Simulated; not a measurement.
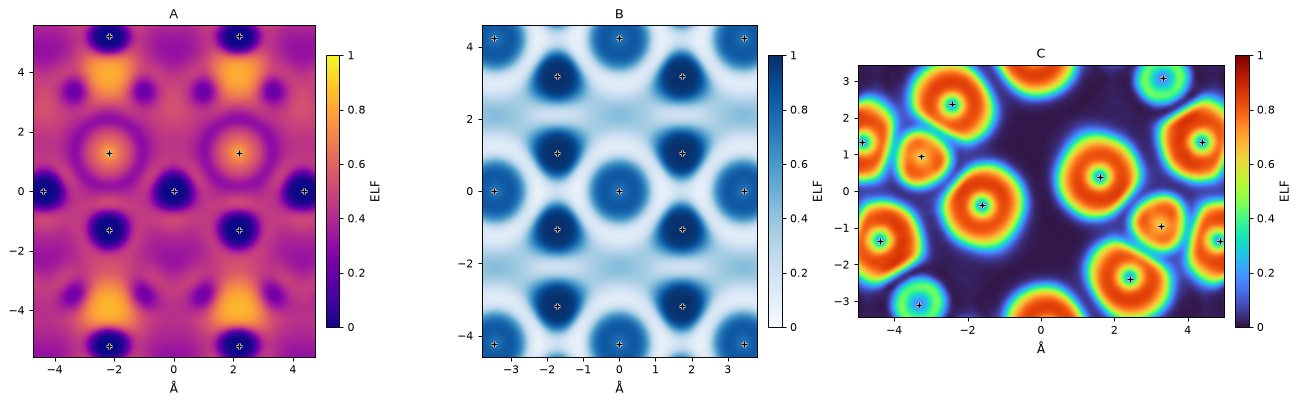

The ELF of 3 systems, each on a plane through atoms (crosses mark nuclei in the plane).

Method: DFT PBEsol, scalar-relativistic, plane waves, PAW.

System 1: HfH₂, the (010) plane of the conventional cell. Space group I4/mmm.

```
Hf H
1.0
     3.46427    0.00000    0.00000
     0.00000    3.46427    0.00000
     0.00000    0.00000    4.23767
Hf H
2 4
Direct
  0.00000 0.00000 0.00000
  0.50000 0.50000 0.50000
  0.00000 0.50000 0.25000
  0.50000 0.00000 0.75000
  0.50000 0.00000 0.25000
  0.00000 0.50000 0.75000
```

System 2: Be₅Au, the (100) plane of the conventional cell. Space group R3m; changed on purpose from its base cell (biaxial strain in the a-b plane, c and atoms relaxed: +2.0 %); computed pressure about −4 GPa in this cell; computed without spin polarisation.

```xyz
18
Lattice="3.0968 -3.0968 0.0000 0.0000 3.0968 3.0968 -6.0205 -6.0205 6.0205" Properties=species:S:1:pos:R:3 pbc="T T T"
Be   -2.2324   -3.7773    3.7773
Be    0.8067   -0.7382    3.8350
Be   -2.1747   -6.8164    6.8164
Be   -2.2597   -2.2597    2.2597
Be    0.7794    0.7794    2.3174
Be   -2.2020   -5.2988    5.2988
Be   -0.7382   -0.7382    2.2902
Be   -3.7195   -6.8164    5.2715
Be   -0.6804   -3.7773    5.3292
Be   -0.6804   -5.3293    3.7773
Be   -0.7382    0.8067    3.8350
Be   -3.7195   -5.2715    6.8164
Be    1.5617   -1.5351    1.5351
Be   -4.5164   -4.5164    4.5164
Be   -1.4774   -1.4773    4.5742
Au    0.0645   -3.0324    3.0323
Au   -6.0137   -6.0137    6.0137
Au   -2.9746   -2.9746    6.0714
```

System 3: MgV₂O₆, the (010) plane of the conventional cell. Space group C2/m; computed without spin polarisation.

```cif
data_structure
_symmetry_space_group_name_H-M 'P 1'
_symmetry_Int_Tables_number 1
_cell_length_a 9.2761
_cell_length_b 3.4599
_cell_length_c 6.7095
_cell_angle_alpha 90.000
_cell_angle_beta 112.845
_cell_angle_gamma 90.000
_cell_volume 198.45
loop_
_atom_site_label
_atom_site_type_symbol
_atom_site_fract_x
_atom_site_fract_y
_atom_site_fract_z
_atom_site_occupancy
Mg1 Mg 0.00000 0.00000 0.00000 1
Mg2 Mg 0.50000 0.50000 0.00000 1
V1 V 0.30977 0.50000 0.34760 1
V2 V 0.80977 0.00000 0.34760 1
V3 V 0.19023 0.00000 0.65240 1
V4 V 0.69023 0.50000 0.65240 1
O1 O 0.46545 0.50000 0.28166 1
O2 O 0.96545 0.00000 0.28166 1
O3 O 0.03455 0.00000 0.71834 1
O4 O 0.53455 0.50000 0.71834 1
O5 O 0.19101 0.50000 0.56211 1
O6 O 0.69101 0.00000 0.56211 1
O7 O 0.30899 0.00000 0.43789 1
O8 O 0.80899 0.50000 0.43789 1
O9 O 0.15339 0.50000 0.11414 1
O10 O 0.65339 0.00000 0.11414 1
O11 O 0.34661 0.00000 0.88586 1
O12 O 0.84661 0.50000 0.88586 1
```

Which map belongs to which system?

Panel A is system 2, Be₅Au: the plane holds Be and Au. Be–Au (2.54 Å): the ELF is about 0.35 at the midpoint. Panel B is system 1, HfH₂: the plane holds Hf and H. Hf–H (2.03 Å): the ELF climbs to about 1 towards the hydrogen. Panel C is system 3, MgV₂O₆: the plane holds Mg, V and O. V–O (1.67 Å): the ELF peaks at about 0.75 in the valence shell of O, 0.5 Å from its nucleus, and is about 0.30 at the midpoint.

Wall-clock times: PBEsol cell relaxation (2 runs, 3 to 6 atoms), 26 to 67 s each on one thread; PBEsol single point (9 atoms), 1.8 min on 2 threads. They ran on various Arm Neoverse and Intel Xeon processors. Launch command of the longest: `dft run input.yaml --threads 2 --pin off --max-ram 5120MiB --backend cpu --events-out ev --progress --plain --runs-dir out`. Each time covers all that its run computed. The hosts were shared, and the program was a development build.
